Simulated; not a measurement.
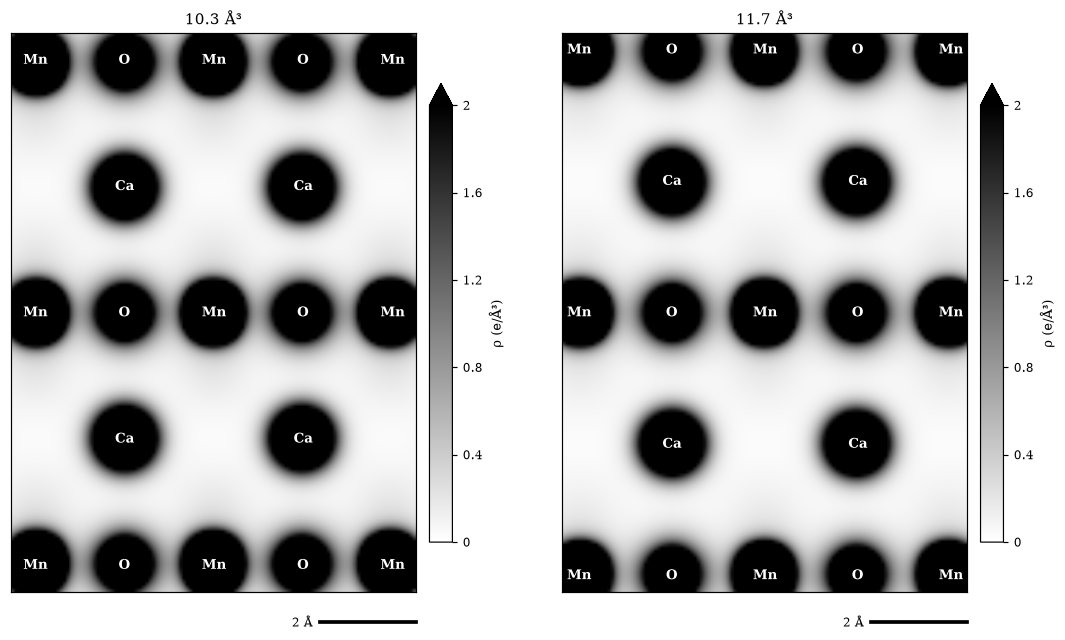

CaMnO$_{3}$. The valence charge density (pseudo) of cells scaled evenly to different volumes (given per atom above each panel), on the (011) plane of each (indices in the axes of the cell below), at one length scale and on one colour scale.

A structure from a database of computed crystals, not necessarily the ambient phase; spin-polarised.

These are results of Kohn-Sham DFT of a periodic cell, PBE, built-in PAW, not measurements.

The density is the valence pseudo-density of a PAW calculation; it isn't the true density close to the nuclei.

The largest cell:

```cif
data_structure
_symmetry_space_group_name_H-M 'P 1'
_symmetry_Int_Tables_number 1
_cell_length_a 3.8763
_cell_length_b 3.8763
_cell_length_c 3.8763
_cell_angle_alpha 90.000
_cell_angle_beta 90.000
_cell_angle_gamma 90.000
_cell_volume 58.24
loop_
_atom_site_label
_atom_site_type_symbol
_atom_site_fract_x
_atom_site_fract_y
_atom_site_fract_z
_atom_site_occupancy
Mn1 Mn 0.00000 0.00000 0.00000 1
Ca1 Ca 0.50000 0.50000 0.50000 1
O1 O 0.00000 0.00000 0.50000 1
O2 O 0.00000 0.50000 0.00000 1
O3 O 0.50000 0.00000 0.00000 1
```

| volume (Å³/atom) | Mn–O contact in the plane (Å) | ρ at its midpoint (e/Å³) | pressure (GPa) | largest moment (μB) | 
| --- | --- | --- | --- | --- |
| 10.33 | 1.862 | 0.832 | 6.6 | 2.29 | 
| 10.55 | 1.875 | ? | ? | ? | 
| 11.65 | 1.938 | 0.686 | −12.4 | 2.44 | 

Q: What values belong in the row with question marks?

A: Over the known rows ln ρ falls by 2.54 per Å of Mn–O distance (the line through the two), which gives 0.805 e/Å³ at 1.875 Å; the calculation gives 0.805 e/Å³. For the pressure, a straight line in volume between the neighbouring rows gives 3.4 GPa; the calculation gives 2.4, lower because pressure rises ever faster on compression. For the largest moment, a straight line in volume between the neighbouring rows gives 2.31 μB; the calculation gives 2.32.

Run times: 3 timed runs behind this (PBE single point; inputs of 5 atoms) took 3.8 to 4.5 s of wall time each, on 2 threads of Arm Neoverse V1. Launch command: `dft run input.yaml --threads 2 --pin off --max-ram 5120MiB --backend cpu --events-out ev --progress --plain --runs-dir out`. The hosts were shared, and the program was a development build.
